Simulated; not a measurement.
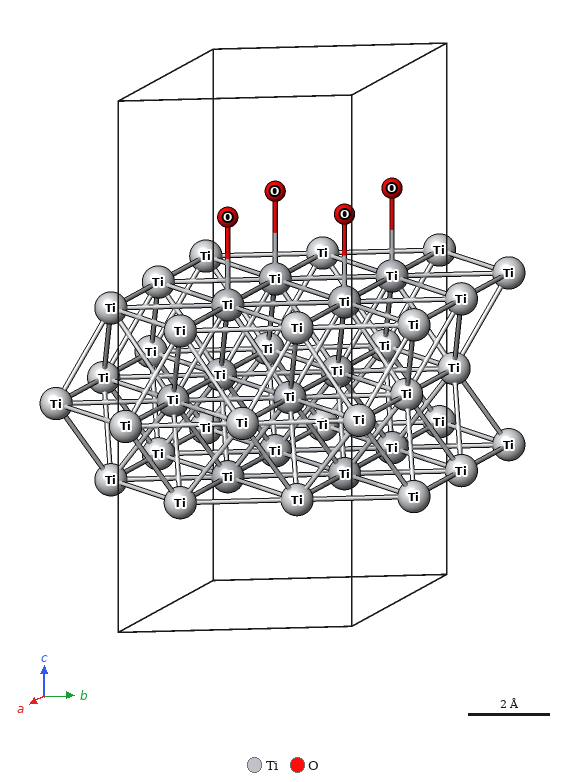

Fig. 1: The structure as given in the input (ball-and-stick view of the 2 × 2 repeat of the cell, with the vacuum cut short, seen slightly off an axis; neighbours outside the cell are drawn fainter). An atom can appear more than once, as a periodic image.

Geometry relaxation of Ti₃O (part 1 of 3)

The run: geometry relaxation of Ti₃O (slab, 4 atoms in the cell). Method and program: DFT r2SCAN, scalar-relativistic, plane waves, PAW, no spin polarisation.

The structure derives from an entry of the Crystallography Open Database. The input holds or restrains some coordinates. It belongs to a series of runs on one base structure; here: O put at a top Ti site.

What the program printed
```
Engine: dft, x86_64-unknown-linux-gnu
Pseudopotentials: kind: paw
Pseudopotential: Ti, paw, valence charge 12, recommended cutoff 500 eV (meta_gga), Ti.paw
Pseudopotential: O, paw, valence charge 6, recommended cutoff 500 eV (meta_gga), O.paw
Functional definition: r2SCAN
  parameter k0 = 0.174
  parameter k1 = 0.065
  parameter a1 = 4.9479
  exchange = r2scan_x(k0 = k0, k1 = k1, a1 = a1)
  correlation = r2scan_c
Crystal: 4 atoms, lattice volume = 176.425 Å³
Basis set: ecut = 500 eV, 4539 PW (Γ), exchange–correlation on 96×96×720 points (64 copies of the dense FFT grid, shifted against one another)
Bands: 26, of which v1, the nominal top of the filled ones, is band 21 counted from 1 (20 counted from 0)
Symmetry: 6 space group operations
Space group: P3m1 (ITA 156), of the structure as read, at distance tolerance 5.6e-5 Å
k-points: 19 of 144 (time reversal used)
Non-local potential: Ti, projectors of the file, l = 0: 3, l = 1: 2, l = 2: 3, l = 3: 1
Non-local potential: O, projectors of the file, l = 0: 2, l = 1: 2, l = 2: 1
PAW form: soft (Blöchl's): semilocal exchange-correlation on the pseudo side does not see the compensation charge
PAW frozen core: Ti, regenerated for the run's functional (the file was generated under x = pbe(κ = 0.804, μ = 0.2195149727645171), c = pbe(β = 0.06672455060314922))
PAW frozen core: O, regenerated for the run's functional (the file was generated under x = pbe(κ = 0.804, μ = 0.2195149727645171), c = pbe(β = 0.06672455060314922))
PAW one-centre angular grid: Ti, 590 points (default); XC on 160 Gauss nodes
PAW one-centre angular grid: O, 302 points (default); XC on 160 Gauss nodes
Initial density: superposition of atomic densities (neutral atoms: chi_scale 0, normalization atom), corrected by the library's trained network
Initial wavefunctions: pseudopotential atomic-orbital guess
Functional: x = r2scan, c = r2scan; τ floored in thin density (d = 2e-4 eV/Å³)
SCF iter   1: F=—  HF=-8076.838602 eV  |F-HF|=—  |Δ(HF+E_count)|=         —  Δρ=5.56e-2  dr2=3.87e1  dr2_τ=4.08e-1  ethr=1.77e-3  p=-0.207 e·Å  D=-2.12e-1 V/Å  ΔV_dip=5.01 eV  dr2_dipole=1.49e1  V_vac-E_F(+/−)=9.24/4.23 eV  ⟨swp⟩=7.9  Hψ=2566  notcnv=0
efield: sawtooth ramp at fractional position 0.9810 (placed from the atoms, in the widest stretch of the axis that holds none; the zero of the levels goes with the place), width 0.0400; the density the first Hamiltonian is built on has a dipole p = -0.207 e·Å; the dipole correction subtracts the counter field D = -2.12e-1 V/Å, which shifts the + side's vacuum level by +5.01 eV against the − side's; the planar-averaged density in the ramp window peaks in size at 4.6e-5 e/Å³
preconditioner: auto → LDOS  [metal: Δε(μ)=0.031 eV  Ē_g=4.367 eV  σ=0.100 eV  W_gap=0.17  n_scr=16 (ndim 8)  ℏωp=11.9 eV  f_vac=0.574  D(μ)=3.86/eV (n_scr^D=14)  β→1.0]
SCF iter   2: F=—  HF=-8102.694120 eV  |F-HF|=—  |Δ(HF+E_count)|=    2.59e1  Δρ=2.27e-1  dr2=8.31e2  dr2_τ=1.01e1  ethr=1.77e-3  p=-0.508 e·Å  D=-5.21e-1 V/Å  ΔV_dip=12.32 eV  dr2_dipole=3.24e2  V_vac-E_F(+/−)=15.83/3.50 eV  ⟨swp⟩=5.0  Hψ=1523  notcnv=0  defer=4  recentre
SCF iter   3: F=—  HF=-8076.468810 eV  |F-HF|=—  |Δ(HF+E_count)|=    2.62e1  Δρ=2.14e-2  dr2=1.98e0  dr2_τ=1.65e-1  ethr=1.77e-3  p=-0.227 e·Å  D=-2.33e-1 V/Å  ΔV_dip=5.50 eV  dr2_dipole=7.68e-1  V_vac-E_F(+/−)=9.55/4.05 eV  ⟨swp⟩=3.9  Hψ=1465  notcnv=0
SCF iter   4: F=—  HF=-8076.440419 eV  |F-HF|=—  |Δ(HF+E_count)|=   2.84e-2  Δρ=1.77e-2  dr2=1.87e0  dr2_τ=2.33e-2  ethr=1.77e-3  p=-0.225 e·Å  D=-2.31e-1 V/Å  ΔV_dip=5.45 eV  dr2_dipole=7.60e-1  V_vac-E_F(+/−)=9.65/4.20 eV  ⟨swp⟩=2.0  Hψ=709  notcnv=0  defer=2
SCF iter   5: F=—  HF=-8076.422943 eV  |F-HF|=—  |Δ(HF+E_count)|=   1.75e-2  Δρ=8.25e-3  dr2=8.27e-1  dr2_τ=1.06e-2  ethr=1.77e-3  p=-0.213 e·Å  D=-2.18e-1 V/Å  ΔV_dip=5.16 eV  dr2_dipole=3.04e-1  V_vac-E_F(+/−)=9.70/4.54 eV  ⟨swp⟩=1.6  Hψ=512  notcnv=0  defer=2
SCF iter   6: F=—  HF=-8076.419294 eV  |F-HF|=—  |Δ(HF+E_count)|=   3.65e-3  Δρ=3.48e-3  dr2=7.82e-2  dr2_τ=4.17e-3  ethr=1.77e-3  p=-0.214 e·Å  D=-2.20e-1 V/Å  ΔV_dip=5.19 eV  dr2_dipole=3.46e-2  V_vac-E_F(+/−)=9.76/4.57 eV  ⟨swp⟩=1.7  Hψ=558  notcnv=0  defer=2
SCF iter   7: F=—  HF=-8076.414314 eV  |F-HF|=—  |Δ(HF+E_count)|=   4.98e-3  Δρ=2.35e-3  dr2=3.59e-2  dr2_τ=1.63e-4  ethr=1.86e-4  p=-0.214 e·Å  D=-2.20e-1 V/Å  ΔV_dip=5.19 eV  dr2_dipole=1.58e-2  V_vac-E_F(+/−)=9.81/4.62 eV  ⟨swp⟩=2.0  Hψ=731  notcnv=0  defer=2
SCF iter   8: F=—  HF=-8076.413921 eV  |F-HF|=—  |Δ(HF+E_count)|=   3.93e-4  Δρ=9.17e-4  dr2=4.56e-3  dr2_τ=2.79e-5  ethr=8.54e-5  p=-0.212 e·Å  D=-2.17e-1 V/Å  ΔV_dip=5.14 eV  dr2_dipole=2.03e-3  V_vac-E_F(+/−)=9.81/4.67 eV  ⟨swp⟩=1.9  Hψ=582  notcnv=0  defer=2
SCF iter   9: F=—  HF=-8076.413843 eV  |F-HF|=—  |Δ(HF+E_count)|=   7.76e-5  Δρ=5.07e-4  dr2=1.36e-3  dr2_τ=4.42e-5  ethr=1.09e-5  p=-0.209 e·Å  D=-2.14e-1 V/Å  ΔV_dip=5.06 eV  dr2_dipole=4.85e-4  V_vac-E_F(+/−)=9.79/4.73 eV  ⟨swp⟩=1.9  Hψ=635  notcnv=0  defer=2
SCF iter  10: F=—  HF=-8076.413824 eV  |F-HF|=—  |Δ(HF+E_count)|=   1.89e-5  Δρ=1.34e-4  dr2=1.01e-4  dr2_τ=9.36e-7  ethr=3.23e-6  p=-0.209 e·Å  D=-2.14e-1 V/Å  ΔV_dip=5.06 eV  dr2_dipole=3.35e-5  V_vac-E_F(+/−)=9.79/4.73 eV  ⟨swp⟩=1.7  Hψ=563  notcnv=0  defer=2
SCF iter  11: F=-8076.413796 eV  HF=-8076.413821 eV  |F-HF|=2.55e-5  |Δ(HF+E_count)|=   2.91e-6  Δρ=7.07e-5  dr2=2.16e-5  dr2_τ=4.60e-7  ethr=5.36e-8  p=-0.208 e·Å  D=-2.14e-1 V/Å  ΔV_dip=5.05 eV  dr2_dipole=6.19e-6  V_vac-E_F(+/−)=9.79/4.74 eV  ⟨swp⟩=15.4  Hψ=5022  notcnv=0
SCF 1 converged in 11 iterations: F = -8076.413796 eV  dr2 = 2.16e-5
  greatest PAW one-centre occupation: 1.000 electrons in one spin orbital (limit 2), on the Ti atom at site 1 (counted from 0), in its partial waves of l = 1
relax step   1: F+E_penalty+E_count = -8076.41379604 eV  Δ(F+E_penalty+E_count) = +0.000e0 eV  max|allowed force component| = 5.160e0 eV/Å  Δτ_max = 0.0000 Å  (11 SCF iters, dr2 threshold 2.25e-5 eV, accepted)
Initial density: handed on by an earlier stage of this run
Initial wavefunctions: those handed on with the density
SCF iter   1: F=—  HF=-8078.654485 eV  |F-HF|=—  |Δ(HF+E_count)|=         —  Δρ=3.94e-2  dr2=1.46e1  dr2_τ=3.83e0  ethr=3.10e-3  p=-0.208 e·Å  D=-2.14e-1 V/Å  ΔV_dip=5.05 eV  dr2_dipole=3.97e0  V_vac-E_F(+/−)=9.88/4.82 eV  ⟨swp⟩=6.1  Hψ=1958  notcnv=0  defer=1
efield: sawtooth ramp at fractional position 0.9810 (handed on by an earlier solve), width 0.0400; the density the first Hamiltonian is built on has a dipole p = -0.208 e·Å; the dipole correction subtracts the counter field D = -2.14e-1 V/Å, which shifts the + side's vacuum level by +5.05 eV against the − side's; the planar-averaged density in the ramp window peaks in size at 3.9e-6 e/Å³
preconditioner: auto → LDOS  [metal: Δε(μ)=0.039 eV  Ē_g=4.715 eV  σ=0.100 eV  W_gap=0.21  n_scr=16 (ndim 8)  ℏωp=11.9 eV  f_vac=0.579  D(μ)=3.53/eV (n_scr^D=14)  β→1.0]
SCF iter   2: F=—  HF=-8092.008750 eV  |F-HF|=—  |Δ(HF+E_count)|=    1.34e1  Δρ=2.24e-1  dr2=7.98e2  dr2_τ=7.53e0  ethr=3.10e-3  p=-0.364 e·Å  D=-3.74e-1 V/Å  ΔV_dip=8.83 eV  dr2_dipole=2.88e2  V_vac-E_F(+/−)=12.70/3.87 eV  ⟨swp⟩=4.4  Hψ=1224  notcnv=0  defer=3  recentre
SCF iter   3: F=—  HF=-8078.924366 eV  |F-HF|=—  |Δ(HF+E_count)|=    1.31e1  Δρ=3.21e-2  dr2=1.29e1  dr2_τ=5.50e-2  ethr=3.10e-3  p=-0.203 e·Å  D=-2.09e-1 V/Å  ΔV_dip=4.93 eV  dr2_dipole=4.08e0  V_vac-E_F(+/−)=9.75/4.82 eV  ⟨swp⟩=3.2  Hψ=1233  notcnv=0
SCF iter   4: F=—  HF=-8078.649840 eV  |F-HF|=—  |Δ(HF+E_count)|=   2.75e-1  Δρ=2.15e-2  dr2=7.77e0  dr2_τ=5.72e-2  ethr=3.10e-3  p=-0.201 e·Å  D=-2.07e-1 V/Å  ΔV_dip=4.88 eV  dr2_dipole=2.79e0  V_vac-E_F(+/−)=9.64/4.75 eV  ⟨swp⟩=2.2  Hψ=714  notcnv=0  defer=3
SCF iter   5: F=—  HF=-8078.478469 eV  |F-HF|=—  |Δ(HF+E_count)|=   1.71e-1  Δρ=5.84e-3  dr2=2.54e-1  dr2_τ=1.13e-3  ethr=3.10e-3  p=-0.205 e·Å  D=-2.10e-1 V/Å  ΔV_dip=4.97 eV  dr2_dipole=7.67e-2  V_vac-E_F(+/−)=9.62/4.66 eV  ⟨swp⟩=2.5  Hψ=713  notcnv=0  defer=2
SCF iter   6: F=—  HF=-8078.492147 eV  |F-HF|=—  |Δ(HF+E_count)|=   1.37e-2  Δρ=1.20e-2  dr2=8.33e-1  dr2_τ=2.93e-2  ethr=6.05e-4  p=-0.205 e·Å  D=-2.10e-1 V/Å  ΔV_dip=4.97 eV  dr2_dipole=2.46e-1  V_vac-E_F(+/−)=9.71/4.74 eV  ⟨swp⟩=2.1  Hψ=836  notcnv=0  defer=1  recentre
SCF iter   7: F=—  HF=-8078.475188 eV  |F-HF|=—  |Δ(HF+E_count)|=   1.70e-2  Δρ=2.38e-3  dr2=1.97e-2  dr2_τ=4.59e-4  ethr=6.05e-4  p=-0.209 e·Å  D=-2.15e-1 V/Å  ΔV_dip=5.07 eV  dr2_dipole=2.31e-3  V_vac-E_F(+/−)=9.76/4.68 eV  ⟨swp⟩=2.1  Hψ=708  notcnv=0  defer=1
SCF iter   8: F=—  HF=-8078.475697 eV  |F-HF|=—  |Δ(HF+E_count)|=   5.09e-4  Δρ=2.28e-3  dr2=2.40e-2  dr2_τ=6.29e-4  ethr=4.69e-5  p=-0.211 e·Å  D=-2.16e-1 V/Å  ΔV_dip=5.11 eV  dr2_dipole=5.21e-4  V_vac-E_F(+/−)=9.83/4.71 eV  ⟨swp⟩=2.3  Hψ=663  notcnv=0  defer=1
SCF iter   9: F=—  HF=-8078.474659 eV  |F-HF|=—  |Δ(HF+E_count)|=   1.04e-3  Δρ=2.75e-4  dr2=2.75e-4  dr2_τ=1.00e-5  ethr=4.69e-5  p=-0.212 e·Å  D=-2.17e-1 V/Å  ΔV_dip=5.13 eV  dr2_dipole=2.33e-6  V_vac-E_F(+/−)=9.84/4.71 eV  ⟨swp⟩=1.9  Hψ=571  notcnv=0  defer=1
SCF iter  10: F=—  HF=-8078.474762 eV  |F-HF|=—  |Δ(HF+E_count)|=   1.03e-4  Δρ=3.40e-4  dr2=9.41e-4  dr2_τ=1.46e-5  ethr=6.55e-7  p=-0.212 e·Å  D=-2.17e-1 V/Å  ΔV_dip=5.14 eV  dr2_dipole=3.32e-4  V_vac-E_F(+/−)=9.85/4.71 eV  ⟨swp⟩=2.7  Hψ=784  notcnv=0  defer=1
SCF iter  11: F=—  HF=-8078.474746 eV  |F-HF|=—  |Δ(HF+E_count)|=   1.56e-5  Δρ=1.19e-4  dr2=1.17e-4  dr2_τ=1.85e-6  ethr=6.55e-7  p=-0.212 e·Å  D=-2.17e-1 V/Å  ΔV_dip=5.13 eV  dr2_dipole=3.99e-5  V_vac-E_F(+/−)=9.84/4.71 eV  ⟨swp⟩=1.1  Hψ=495  notcnv=0  defer=1
SCF iter  12: F=-8078.474637 eV  HF=-8078.474749 eV  |F-HF|=1.12e-4  |Δ(HF+E_count)|=   2.36e-6  Δρ=9.40e-5  dr2=8.34e-5  dr2_τ=1.12e-6  ethr=2.38e-7  p=-0.212 e·Å  D=-2.17e-1 V/Å  ΔV_dip=5.13 eV  dr2_dipole=3.01e-5  V_vac-E_F(+/−)=9.84/4.71 eV  ⟨swp⟩=14.8  Hψ=5150  notcnv=0
SCF iter  13: F=-8078.474723 eV  HF=-8078.474748 eV  |F-HF|=2.47e-5  |Δ(HF+E_count)|=   1.00e-6  Δρ=4.64e-5  dr2=1.88e-5  dr2_τ=7.24e-8  ethr=1.99e-7  p=-0.212 e·Å  D=-2.17e-1 V/Å  ΔV_dip=5.13 eV  dr2_dipole=6.37e-6  V_vac-E_F(+/−)=9.84/4.71 eV  ⟨swp⟩=10.3  Hψ=3842  notcnv=0
SCF 2 converged in 13 iterations: F = -8078.474723 eV  dr2 = 1.88e-5
  greatest PAW one-centre occupation: 1.000 electrons in one spin orbital (limit 2), on the Ti atom at site 0 (counted from 0), in its partial waves of l = 1
relax step   2: F+E_penalty+E_count = -8078.47472310 eV  Δ(F+E_penalty+E_count) = -2.061e0 eV  max|allowed force component| = 5.789e0 eV/Å  Δτ_max = 0.1948 Å  (13 SCF iters, dr2 threshold 1.00e-4 eV, accepted)
SCF iter   1: F=—  HF=-8078.472862 eV  |F-HF|=—  |Δ(HF+E_count)|=         —  Δρ=1.47e-2  dr2=2.02e0  dr2_τ=2.27e0  ethr=3.10e-3  p=-0.212 e·Å  D=-2.17e-1 V/Å  ΔV_dip=5.13 eV  dr2_dipole=6.86e-1  V_vac-E_F(+/−)=10.01/4.88 eV  ⟨swp⟩=5.9  Hψ=1739  notcnv=0  defer=2
efield: sawtooth ramp at fractional position 0.9810 (handed on by an earlier solve), width 0.0400; the density the first Hamiltonian is built on has a dipole p = -0.212 e·Å; the dipole correction subtracts the counter field D = -2.17e-1 V/Å, which shifts the + side's vacuum level by +5.13 eV against the − side's; the planar-averaged density in the ramp window peaks in size at 3.6e-6 e/Å³
preconditioner: auto → LDOS  [metal: Δε(μ)=0.045 eV  Ē_g=4.405 eV  σ=0.100 eV  W_gap=0.24  n_scr=16 (ndim 8)  ℏωp=11.9 eV  f_vac=0.590  D(μ)=4.62/eV (n_scr^D=16)  β→1.0]
SCF iter   2: F=—  HF=-8078.994539 eV  |F-HF|=—  |Δ(HF+E_count)|=   5.22e-1  Δρ=1.21e-2  dr2=1.85e0  dr2_τ=3.14e-2  ethr=3.10e-3  p=-0.198 e·Å  D=-2.03e-1 V/Å  ΔV_dip=4.81 eV  dr2_dipole=6.31e-1  V_vac-E_F(+/−)=9.48/4.67 eV  ⟨swp⟩=2.0  Hψ=905  notcnv=0  defer=3
SCF iter   3: F=—  HF=-8078.959597 eV  |F-HF|=—  |Δ(HF+E_count)|=   3.49e-2  Δρ=1.83e-3  dr2=5.05e-2  dr2_τ=1.50e-3  ethr=3.10e-3  p=-0.207 e·Å  D=-2.13e-1 V/Å  ΔV_dip=5.02 eV  dr2_dipole=2.23e-2  V_vac-E_F(+/−)=9.75/4.73 eV  ⟨swp⟩=1.9  Hψ=523  notcnv=0  defer=3
SCF iter   4: F=—  HF=-8078.962048 eV  |F-HF|=—  |Δ(HF+E_count)|=   2.45e-3  Δρ=1.87e-3  dr2=1.15e-2  dr2_τ=6.74e-4  ethr=1.20e-4  p=-0.213 e·Å  D=-2.18e-1 V/Å  ΔV_dip=5.15 eV  dr2_dipole=1.30e-3  V_vac-E_F(+/−)=9.85/4.70 eV  ⟨swp⟩=2.0  Hψ=713  notcnv=0  defer=3
SCF iter   5: F=—  HF=-8078.961327 eV  |F-HF|=—  |Δ(HF+E_count)|=   7.21e-4  Δρ=5.33e-4  dr2=2.41e-3  dr2_τ=2.58e-5  ethr=2.73e-5  p=-0.213 e·Å  D=-2.18e-1 V/Å  ΔV_dip=5.15 eV  dr2_dipole=8.01e-4  V_vac-E_F(+/−)=9.85/4.70 eV  ⟨swp⟩=2.0  Hψ=636  notcnv=0  defer=3
SCF iter   6: F=—  HF=-8078.961428 eV  |F-HF|=—  |Δ(HF+E_count)|=   1.00e-4  Δρ=3.26e-4  dr2=4.56e-4  dr2_τ=1.17e-5  ethr=5.75e-6  p=-0.213 e·Å  D=-2.18e-1 V/Å  ΔV_dip=5.15 eV  dr2_dipole=1.02e-4  V_vac-E_F(+/−)=9.85/4.70 eV  ⟨swp⟩=2.0  Hψ=611  notcnv=0  defer=3
SCF iter   7: F=-8078.961415 eV  HF=-8078.961416 eV  |F-HF|=7.98e-7  |Δ(HF+E_count)|=   1.21e-5  Δρ=4.85e-5  dr2=4.53e-6  dr2_τ=1.74e-7  ethr=2.38e-7  p=-0.213 e·Å  D=-2.18e-1 V/Å  ΔV_dip=5.16 eV  dr2_dipole=1.00e-6  V_vac-E_F(+/−)=9.86/4.70 eV  ⟨swp⟩=16.1  Hψ=5058  notcnv=0
SCF 3 converged in 7 iterations: F = -8078.961415 eV  dr2 = 4.53e-6
  Residual-converged pass: ⟨swp⟩=1.1  Hψ=571  notcnv=0  max |occ|·‖R‖ = 7.0e-9 eV (tolerance 1.0e-8 eV)  dr2=4.53e-6  dr2_τ=1.74e-7  dr2_onsite=2.09e-7  max |Δocc| = 4.0e-10
  greatest PAW one-centre occupation: 1.001 electrons in one spin orbital (limit 2), on the Ti atom at site 2 (counted from 0), in its partial waves of l = 1
relax step   3: F+E_penalty+E_count = -8078.96141479 eV  Δ(F+E_penalty+E_count) = -4.867e-1 eV  max|allowed force component| = 5.672e0 eV/Å  Δτ_max = 0.2000 Å  (7 SCF iters, dr2 threshold 1.00e-4 eV, accepted)
```

Time and hardware: the r2SCAN relaxation behind this (4 atoms in its input) took 30 s of wall time on 2 threads of AMD EPYC 9R45 (Zen 5), with a peak memory of 0.95 GiB. Launch command: `dft run input.yaml --threads 2 --pin off --max-ram 5120MiB --backend cpu --events-out ev --progress --plain --runs-dir out`. The host was shared, so the time is rough. The program was a development build.
